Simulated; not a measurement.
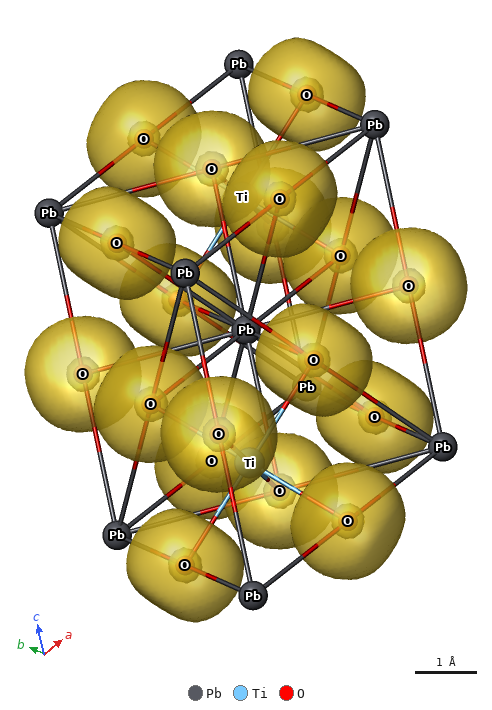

Figure 1: TiPbO₃. Isosurface of the ELF at 0.6 (yellow), seen slightly off an axis. Core shells and regions of very low density are left out. Sticks mark near contacts.

Space group Pm-3m; computed pressure about −10 GPa in this cell; the program warned that no starting moments were given; spin-polarised, but the moments vanished.

Level of theory: DFT, PAW plane waves, r2SCAN.

Core electrons are frozen (PAW), and the valence fields are smoothed inside the atomic spheres.

```
CELL_PARAMETERS angstrom
4.01666 4.01666 0.00000
0.00000 4.01666 4.01666
4.01666 0.00000 4.01666
ATOMIC_POSITIONS crystal
Pb 0.00000 0.00000 0.00000
Pb 0.50000 0.50000 0.50000
Ti 0.25000 0.25000 0.25000
Ti 0.75000 0.75000 0.75000
O 0.00000 0.50000 0.00000
O 0.50000 0.00000 0.50000
O 0.00000 0.00000 0.50000
O 0.50000 0.50000 0.00000
O 0.00000 0.50000 0.50000
O 0.50000 0.00000 0.00000
```

Q: Where are the electrons localised?

A: At this value the surface marks out six regions wrapped around O (the valence shell of each), counted in one cell of 10 atoms. Regions shared between cells count once.

Values along some short contacts:
Ti–O (2.01 Å): the ELF peaks at about 0.80 in the valence shell of O, 0.6 Å from its nucleus, and is about 0.20 at the midpoint (no shared electron pair shows on this line). Pb–O (2.84 Å): the ELF is about 0.10 at the midpoint: no shared electron pair shows on this line.

Q: How much charge does the calculation move between the atoms?

A: Electrons move from Pb and Ti towards O. Bader charges: Pb +1.45, Ti +2.34 and O −1.26 e.

Timing: the run behind this (10 atoms in its input) needed 32 s of wall time on 2 threads of Intel Xeon 6975P-C (Granite Rapids), with a peak memory of 1.1 GiB. Launch command: `dft run input.yaml --threads 2 --pin off --max-ram 4096MiB --backend cpu --events-out ev --progress --plain --runs-dir out`. The host was shared with other jobs. The program was a development build.
